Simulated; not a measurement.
## Run report: Ni, geometry relaxation (part 2 of 2)

Ni (R-3m, 1 atom in the cell); DFT PBEsol, scalar-relativistic, plane waves, PAW, spin-polarised; cutoff 420 eV, 15×15×18 k-mesh, Gaussian smearing of 0.1 eV, collinear spins. The structure derives from an entry of the Crystallography Open Database. It belongs to a series of runs on one base structure; here: film's bulk on the substrate's plane, third vector and atoms relaxed.

Geometry of the input (Å; fractional positions):
```
2.5197  0.0000  0.0000
-1.2598  2.1821  0.0000
1.2598  0.7274  1.9322
Ni 0.0000  0.0000  0.0000
```

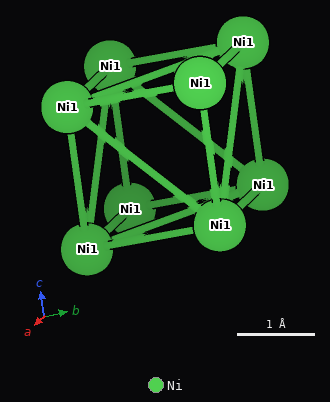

Fig. 1: The geometry at step 2 of the log (ball-and-stick view of the reduced cell, seen slightly off an axis; atoms are numbered from 1 in the order of the input).

### The program's output, continued
```
SCF iter   1: F=—  HF=-5804.954838 eV  |F-HF|=—  |Δ(HF+E_count)|=         —  Δρ=1.91e-3 (↑1.91e-3 ↓1.86e-3)  dr2=8.29e-4  dr2_m=1.49e-5  M=0.634 μB ∫|m|=0.716 μB  β_m=0.65  ethr=5.10e-6  ⟨swp⟩=2.1  Hψ=196814  notcnv=0
preconditioner: auto → none  [metal: Δε(μ)=0.002 eV  Ē_g=16.843 eV  σ=0.100 eV  W_gap=0.01  n_scr=0 (ndim 8)  ℏωp=35.7 eV  f_vac=0.000  D(μ)=1.74/eV (n_scr^D=26)]
SCF iter   2: F=—  HF=-5804.955274 eV  |F-HF|=—  |Δ(HF+E_count)|=   4.36e-4  Δρ=3.45e-3 (↑2.71e-3 ↓3.45e-3)  dr2=2.12e-3  dr2_m=1.71e-5  M=0.637 μB ∫|m|=0.718 μB  β_m=0.27  ethr=4.61e-6  ⟨swp⟩=2.0  Hψ=49837  notcnv=0  recentre
SCF iter   3: F=—  HF=-5804.954604 eV  |F-HF|=—  |Δ(HF+E_count)|=   6.69e-4  Δρ=5.80e-4 (↑3.22e-4 ↓5.80e-4)  dr2=9.90e-6  dr2_m=1.16e-5  M=0.636 μB ∫|m|=0.717 μB  β_m=0.60  ethr=4.61e-6  ⟨swp⟩=2.3  Hψ=44174  notcnv=0
SCF iter   4: F=—  HF=-5804.954730 eV  |F-HF|=—  |Δ(HF+E_count)|=   1.26e-4  Δρ=4.17e-4 (↑1.03e-4 ↓4.17e-4)  dr2=1.55e-5  dr2_m=2.90e-6  M=0.637 μB ∫|m|=0.719 μB  β_m=0.73  ethr=5.50e-8  ⟨swp⟩=2.0  Hψ=49788  notcnv=0
SCF iter   5: F=—  HF=-5804.954751 eV  |F-HF|=—  |Δ(HF+E_count)|=   2.05e-5  Δρ=3.57e-4 (↑9.35e-5 ↓3.57e-4)  dr2=1.21e-5  dr2_m=1.98e-6  M=0.638 μB ∫|m|=0.719 μB  β_m=0.86  ethr=5.50e-8  ⟨swp⟩=1.0  Hψ=30574  notcnv=0
SCF iter   6: F=—  HF=-5804.954771 eV  |F-HF|=—  |Δ(HF+E_count)|=   2.00e-5  Δρ=1.12e-4 (↑1.94e-5 ↓1.12e-4)  dr2=3.17e-7  dr2_m=2.78e-7  M=0.638 μB ∫|m|=0.720 μB  β_m=0.93  ethr=5.50e-8  ⟨swp⟩=2.3  Hψ=45552  notcnv=0
SCF iter   7: F=—  HF=-5804.954771 eV  |F-HF|=—  |Δ(HF+E_count)|=   4.36e-7  Δρ=3.93e-5 (↑8.25e-6 ↓3.93e-5)  dr2=3.57e-8  dr2_m=3.29e-8  M=0.639 μB ∫|m|=0.720 μB  β_m=0.97  ethr=1.76e-9  ⟨swp⟩=2.3  Hψ=45818  notcnv=0
SCF iter   8: F=-5804.954771 eV  HF=-5804.954771 eV  |F-HF|=5.64e-10  |Δ(HF+E_count)|=   3.06e-8  Δρ=4.98e-6 (↑1.01e-6 ↓4.98e-6)  dr2=8.94e-10  dr2_m=4.86e-10  M=0.639 μB ∫|m|=0.720 μB  ethr=1.98e-10  ⟨swp⟩=2.4  Hψ=98684  notcnv=0
SCF 3 converged in 8 iterations: F = -5804.954771 eV  dr2 = 8.94e-10
relax step   3: F+E_penalty+E_count = -5804.95477127 eV  Δ(F+E_penalty+E_count) = -1.303e-3 eV  max|allowed force component| = 0.000e0 eV/Å  Δτ_max = 0.0000 Å  P = -7.713 GPa  Ω = 10.796 Å³  energy of the carried Pulay correction = -6.045e-5 eV  fix = [a, b, gamma]  reactions: a -14.030, b -9.359 GPa; gamma +2.697 GPa/rad  (8 SCF iters, dr2 threshold 1.00e-7 eV, accepted)
Crystal: 1 atoms, lattice volume = 10.803 Å³
iter 1 solved again at ethr=2.36e-8 eV; its pass at ethr=3.10e-3 eV (dr2=4.25e-6 eV) is discarded
SCF iter   1: F=—  HF=-5804.954774 eV  |F-HF|=—  |Δ(HF+E_count)|=         —  Δρ=1.40e-4 (↑1.40e-4 ↓1.19e-4)  dr2=3.82e-6  dr2_m=1.05e-7  M=0.639 μB ∫|m|=0.720 μB  β_m=0.65  ethr=2.36e-8  ⟨swp⟩=2.1  Hψ=189732  notcnv=0
preconditioner: auto → none  [metal: Δε(μ)=0.002 eV  Ē_g=16.818 eV  σ=0.100 eV  W_gap=0.01  n_scr=0 (ndim 8)  ℏωp=35.7 eV  f_vac=0.000  D(μ)=1.73/eV (n_scr^D=26)]
SCF iter   2: F=—  HF=-5804.954776 eV  |F-HF|=—  |Δ(HF+E_count)|=   1.96e-6  Δρ=2.36e-4 (↑1.79e-4 ↓2.36e-4)  dr2=9.64e-6  dr2_m=9.96e-8  M=0.639 μB ∫|m|=0.720 μB  β_m=0.30  ethr=2.12e-8  ⟨swp⟩=2.0  Hψ=48580  notcnv=0
SCF iter   3: F=—  HF=-5804.954773 eV  |F-HF|=—  |Δ(HF+E_count)|=   3.03e-6  Δρ=4.39e-5 (↑2.30e-5 ↓4.39e-5)  dr2=3.63e-8  dr2_m=7.52e-8  M=0.639 μB ∫|m|=0.720 μB  β_m=0.63  ethr=2.12e-8  ⟨swp⟩=2.2  Hψ=43342  notcnv=0
SCF iter   4: F=—  HF=-5804.954774 eV  |F-HF|=—  |Δ(HF+E_count)|=   5.72e-7  Δρ=2.87e-5 (↑7.54e-6 ↓2.87e-5)  dr2=7.67e-8  dr2_m=1.30e-8  M=0.639 μB ∫|m|=0.720 μB  β_m=0.77  ethr=2.01e-10  ⟨swp⟩=2.0  Hψ=50343  notcnv=0
SCF iter   5: F=—  HF=-5804.954774 eV  |F-HF|=—  |Δ(HF+E_count)|=   9.09e-8  Δρ=2.21e-5 (↑5.50e-6 ↓2.21e-5)  dr2=4.42e-8  dr2_m=7.80e-9  M=0.639 μB ∫|m|=0.720 μB  β_m=0.89  ethr=2.01e-10  ⟨swp⟩=1.8  Hψ=36646  notcnv=0
SCF iter   6: F=-5804.954774 eV  HF=-5804.954774 eV  |F-HF|=3.40e-9  |Δ(HF+E_count)|=   6.81e-8  Δρ=9.33e-6 (↑1.77e-6 ↓9.33e-6)  dr2=3.96e-9  dr2_m=1.52e-9  M=0.639 μB ∫|m|=0.720 μB  ethr=2.01e-10  ⟨swp⟩=2.6  Hψ=103270  notcnv=0
SCF 4 converged in 6 iterations: F = -5804.954774 eV  dr2 = 3.96e-9
relax step   4: F+E_penalty+E_count = -5804.95477408 eV  Δ(F+E_penalty+E_count) = -2.811e-6 eV  max|allowed force component| = 0.000e0 eV/Å  Δτ_max = 0.0000 Å  P = -7.847 GPa  Ω = 10.803 Å³  energy of the carried Pulay correction = -6.282e-5 eV  fix = [a, b, gamma]  reactions: a -14.107, b -9.429 GPa; gamma +2.701 GPa/rad  (6 SCF iters, dr2 threshold 1.00e-7 eV, accepted)
Initial wavefunctions: pseudopotential atomic-orbital guess (no wavefunctions were taken with the density)
iter 1 solved again at ethr=1.32e-7 eV; its pass at ethr=3.10e-3 eV (dr2=2.37e-5 eV) is discarded
SCF iter   1: F=—  HF=-5804.954827 eV  |F-HF|=—  |Δ(HF+E_count)|=         —  Δρ=2.13e-4 (↑2.13e-4 ↓1.73e-4)  dr2=3.91e-7  dr2_m=4.90e-8  M=0.639 μB ∫|m|=0.721 μB  β_m=0.65  ethr=1.32e-7  ⟨swp⟩=2.5  Hψ=225344  notcnv=0
preconditioner: auto → none  [metal: Δε(μ)=0.002 eV  Ē_g=16.816 eV  σ=0.100 eV  W_gap=0.01  n_scr=0 (ndim 8)  ℏωp=35.7 eV  f_vac=0.000  D(μ)=1.73/eV (n_scr^D=26)]
SCF iter   2: F=—  HF=-5804.954831 eV  |F-HF|=—  |Δ(HF+E_count)|=   3.71e-6  Δρ=7.90e-5 (↑7.90e-5 ↓6.48e-5)  dr2=1.99e-7  dr2_m=5.70e-9  M=0.639 μB ∫|m|=0.720 μB  β_m=0.49  ethr=2.17e-9  ⟨swp⟩=2.3  Hψ=46252  notcnv=0
SCF iter   3: F=—  HF=-5804.954831 eV  |F-HF|=—  |Δ(HF+E_count)|=   2.64e-7  Δρ=5.24e-5 (↑5.24e-5 ↓4.63e-5)  dr2=1.26e-7  dr2_m=3.05e-9  M=0.639 μB ∫|m|=0.721 μB  β_m=0.42  ethr=1.11e-9  ⟨swp⟩=2.5  Hψ=47654  notcnv=0
SCF iter   4: F=—  HF=-5804.954831 eV  |F-HF|=—  |Δ(HF+E_count)|=   1.63e-7  Δρ=1.05e-6 (↑5.43e-7 ↓1.05e-6)  dr2=5.00e-11  dr2_m=2.58e-11  M=0.639 μB ∫|m|=0.721 μB  β_m=0.55  ethr=6.98e-10  ⟨swp⟩=2.5  Hψ=39888  notcnv=0
SCF iter   5: F=—  HF=-5804.954831 eV  |F-HF|=—  |Δ(HF+E_count)|=   3.07e-8  Δρ=1.04e-6 (↑4.39e-7 ↓1.04e-6)  dr2=1.28e-10  dr2_m=1.45e-11  M=0.639 μB ∫|m|=0.721 μB  β_m=0.55  ethr=1.00e-12  ⟨swp⟩=2.2  Hψ=43147  notcnv=0
SCF iter   6: F=—  HF=-5804.954831 eV  |F-HF|=—  |Δ(HF+E_count)|=  5.57e-10  Δρ=7.23e-7 (↑1.46e-7 ↓7.23e-7)  dr2=3.90e-11  dr2_m=1.26e-11  M=0.639 μB ∫|m|=0.720 μB  β_m=0.77  ethr=1.00e-12  ⟨swp⟩=2.1  Hψ=40757  notcnv=0
SCF iter   7: F=—  HF=-5804.954831 eV  |F-HF|=—  |Δ(HF+E_count)|=  1.05e-10  Δρ=3.92e-7 (↑2.92e-7 ↓3.92e-7)  dr2=2.82e-11  dr2_m=5.00e-13  M=0.639 μB ∫|m|=0.720 μB  β_m=0.74  ethr=1.00e-12  ⟨swp⟩=2.0  Hψ=41712  notcnv=0
SCF iter   8: F=-5804.954831 eV  HF=-5804.954831 eV  |F-HF|=1.82e-11  |Δ(HF+E_count)|=  4.09e-11  Δρ=4.07e-7 (↑2.25e-7 ↓4.07e-7)  dr2=2.50e-11  dr2_m=9.69e-13  M=0.639 μB ∫|m|=0.720 μB  ethr=1.00e-12  ⟨swp⟩=2.8  Hψ=95301  notcnv=0
SCF 5 converged in 8 iterations: F = -5804.954831 eV  dr2 = 2.50e-11
relax step   5: F+E_penalty+E_count = -5804.95483147 eV  Δ(F+E_penalty+E_count) = -5.739e-5 eV  max|allowed force component| = 0.000e0 eV/Å  Δτ_max = 0.0000 Å  P = -7.848 GPa  Ω = 10.803 Å³  fix = [a, b, gamma]  reactions: a -14.110, b -9.431 GPa; gamma +2.701 GPa/rad  stress off target by 2.23e-2 GPa on what of the cell is left free  SCF on the basis re-selected at this cell (its energy is not comparable with the rows above)  (8 SCF iters)
basis re-selected at this cell: Δ(F+E_penalty+E_count) = -5.739e-5 eV, ΔP = -0.001 GPa vs the last step (what re-selecting the basis moved, of the pressure what is left beyond the Pulay correction that the steps carried, after the strain that the cell walked since its last selection, with what the two solves' SCF thresholds leave and, on support functions, any second-order correction that the steps lacked; it is no measure of the basis error at this ecutwfc). This SCF's stress stands 2.23e-2 GPa from its target on what of the cell is left free (relax.cell.stress_tol is 1.00e-1 GPa) and its largest allowed force component is 0.00e0 eV/Å (relax.f_tol is 1.00e-2 eV/Å): within both
SCF converged after 8 iterations
Magnetization: 0.6390 μB (9.3195 up, 8.6805 down)
Absolute magnetization: 0.7213 μB (∫|ρ↑−ρ↓|, with the PAW one-centre terms)
Spin contamination: 0.0061 ħ² per cell (⟨S²⟩ above its minimum at these occupations)
Per-site moments (μB) at R_I (Å): [(0.6753668198193247, 1.008252419965908)]
Free energy (F): -5804.954831 eV
Harris-Foulkes:  -5804.954831 eV  (|F-HF|=1.82e-11)
Internal energy: -5804.946171 eV  (E = F + TS)
E sigma→0 (E₀):  -5804.950501 eV
Entropy (-TS):   -0.008660 eV (-8.660 meV/atom)
Fermi energy:    18.156810 eV
--- Per-component energies (eV) ---
  E_band       = -283.511635
  E_kinetic    = 282.407469
  E_local      = -3425.399363  (includes V_loc(G=0)·N_el)
  E_nonlocal   = 636.182319
  E_hartree    = 1427.591541
  E_xc         = -84.468918
  E_vxc        = -109.316165  (∫ρ·V_xc dr)
  E_paw        = -1594.481304  (= ΣΔE_a)
  E_vpaw       = -522.569831  (= ΣTr[D̂ρ^β])
  E_aug_tail   = 0.000473  (compensation charges beyond the density's cutoff)
  E_ewald      = -3046.975677
  E_core_change = 0.197289  (= ΣΔE_core)
  E_smearing   = -0.008660  (= −TS)
  E_closure    = -0.000000  (closes the sum)
  Σ components = -5804.954831   (vs F -5804.954831, Δ=0.00e0)
--- Forces (eV/Å), atoms counted from 1 ---
  atom   1  Ni     0.00000000     0.00000000    -0.00000000
  max |Σ_I F_I| component: 6.16e-33 eV/Å
--- Stress (GPa, compression-positive) ---
      -11.761497       0.015786       0.020278
        0.015786     -11.779726       0.011708
        0.020278       0.011708      -0.003093
  P = ⅓ Tr σ = -7.8481 GPa (-78.481 kbar)
--- Band table (eV; the first three rows and the last of 2176) ---
  k-point 0 ↑: bands = ["-85.2200", "-45.6483", "-45.5995", "-45.5991", "8.9383", "15.5569", "15.5570", "15.8826", "16.8977", "16.8989", "41.4952", "44.9276", "44.9361", "47.3914"]
  k-point 1 ↑: bands = ["-85.2187", "-45.6561", "-45.6008", "-45.6004", "9.0682", "15.5957", "15.5959", "15.8430", "16.8763", "16.8774", "41.3922", "44.5633", "44.5713", "45.3199"]
  k-point 2 ↑: bands = ["-85.2150", "-45.6786", "-45.6045", "-45.6041", "9.4521", "15.7022", "15.7025", "15.7353", "16.8221", "16.8231", "40.5930", "42.9073", "43.8865", "43.8935"]
  k-point 1087 ↓: bands = ["-84.3458", "-45.0196", "-44.8422", "-44.8157", "13.6690", "16.0793", "16.5905", "17.1169", "18.3599", "18.7701", "24.0377", "39.4825", "41.4720", "43.4292"]
--- Relaxed structure (4 steps of the walk, 4 accepted, 1 SCFs on fresh bases) ---
  F+E_penalty+E_count = -5804.95483147 eV   max|allowed force component| = 0.000e0 eV/Å   (the final SCF, on the basis selected at the relaxed cell)
  cell:  # Å, volume = 10.8032 Å³
    - [2.5196844682721573, -2.8549208353956424e-8, -0.0004989369558021797]
    - [-1.2598422588104101, 2.1821108018397037, -4.05573226459579e-11]
    - [1.2594596281120054, 0.7271493553412062, 1.9645266522475144]
  atoms:
    - { symbol: Ni, position: [0.0, 0.0, 0.0] }
--- Löwdin populations: 1 site ---
  site symbol       q [e]    m [muB]
     0     Ni     17.7757     0.6672
  spilling = 0.012460 (of n_electrons = 18.000000)
```

### File populations.tsv
```
# site	symbol	l	j	q_up	q_dn
# orbitals = lowdin
# n_electrons = 18.000000
# spilling = 0.012460
0	Ni	0_3S	-	0.997992	0.998060
0	Ni	0_4S	-	0.473903	0.484056
0	Ni	1_3P	-	2.999058	2.999008
0	Ni	2_3D	-	4.750508	4.073134
```

### Trajectory as extended XYZ (Å, eV, eV/Å), 5 frames, from step=1 to step=5
```
1
Lattice="2.5197 0.0000 0.0000 -1.2598 2.1821 0.0000 1.2598 0.7274 1.9322" Properties=species:S:1:pos:R:3:forces:R:3 step=1 energy=-5804.95092 pressure_GPa=-4.10
Ni    0.0000    0.0000    0.0000    0.0000   0.0000   0.0000
1
Lattice="2.5197 0.0000 0.0000 -1.2598 2.1821 0.0000 1.2599 0.7274 1.9455" Properties=species:S:1:pos:R:3:forces:R:3 step=2 energy=-5804.95347 pressure_GPa=-5.69
Ni    0.0000    0.0000    0.0000    0.0000   0.0000   0.0000
1
Lattice="2.5197 0.0000 -0.0001 -1.2598 2.1821 0.0000 1.2597 0.7273 1.9635" Properties=species:S:1:pos:R:3:forces:R:3 step=3 energy=-5804.95477 pressure_GPa=-7.71
Ni    0.0000    0.0000    0.0000    0.0000   0.0000   0.0000
1
Lattice="2.5197 0.0000 -0.0005 -1.2598 2.1821 0.0000 1.2595 0.7271 1.9645" Properties=species:S:1:pos:R:3:forces:R:3 step=4 energy=-5804.95477 pressure_GPa=-7.85
Ni    0.0000    0.0000    0.0000    0.0000   0.0000   0.0000
1
Lattice="2.5197 0.0000 -0.0005 -1.2598 2.1821 0.0000 1.2595 0.7271 1.9645" Properties=species:S:1:pos:R:3:forces:R:3 step=5 energy=-5804.95483 pressure_GPa=-7.85
Ni    0.0000    0.0000    0.0000    0.0000   0.0000   0.0000
```

### Results in brief

| quantity | value |
| --- | --- |
| outcome | converged |
| space group (tolerance 0.01 Å) | R-3m (166) |
| electrons treated | 18 |
| free energy | −5804.9548 eV |
| Fermi energy | 18.157 eV |
| gap on the k-point mesh | none (metallic) |
| net moment of the cell | 0.64 μB |
| integrated absolute moment | 0.72 μB |
| pressure | −7.85 GPa |
| final volume | 10.80 Å³ |
| largest force (length of the vector) at the end | under 0.001 eV/Å |
| final cell | a = 2.520 Å, b = 2.520 Å, c = 2.444 Å, α = 90.00°, β = 58.99°, γ = 120.00° |
| hardware | 4 threads of Intel Xeon (Granite Rapids), 32 GiB of memory available, shared host |
| wall time | 23 s (CPU time 80 s) |
| peak memory | 0.72 GiB |

### Notes

Warnings of the run: the k-point mesh lowers the symmetry that the run can use.
